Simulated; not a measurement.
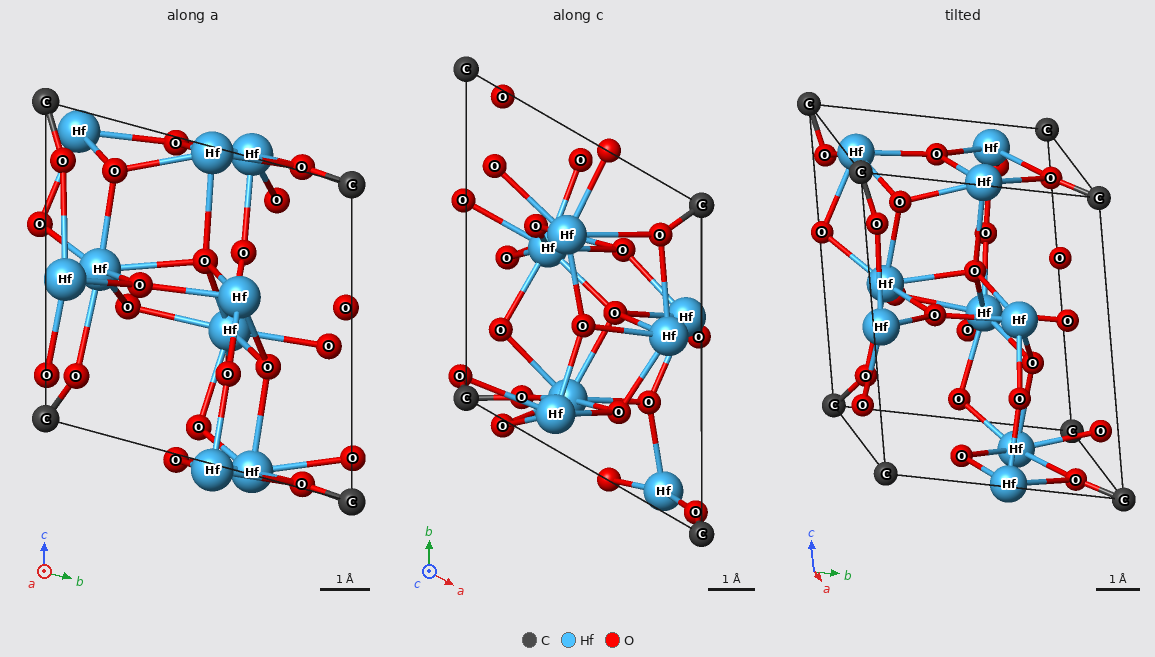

Ball-and-stick drawing of the structure, looking along the a axis, along the c axis and slightly off an axis. The box is the simulation cell; atoms on or close to its faces, edges and corners are drawn wherever they repeat.

The stoichiometry is Hf7CO16. All rotations and mirrors are lost; the group is P1. Content of the cell: 7 Hf, 1 C, 16 O (Z = 1). The coordination shell of C holds three O in a distorted trigonal planar arrangement at about 1.3 Å. About every Hf there are seven O at about 2.0 to 2.5 Å. Not all metal-metal contacts are counted. The bonds build a three-dimensional framework.

The initial geometry was a structure listed in the Materials Project, repeated into a supercell with a point defect put in. The atoms were relaxed in a fixed cell with DFT PBEsol, scalar-relativistic, plane waves, PAW.

The PBEsol relaxation behind this (24 atoms in its input) took 1.8 min (wall time) on 8 threads of Arm Neoverse V1, with a peak memory of 1.2 GiB. The host was shared, and the program was a development build.
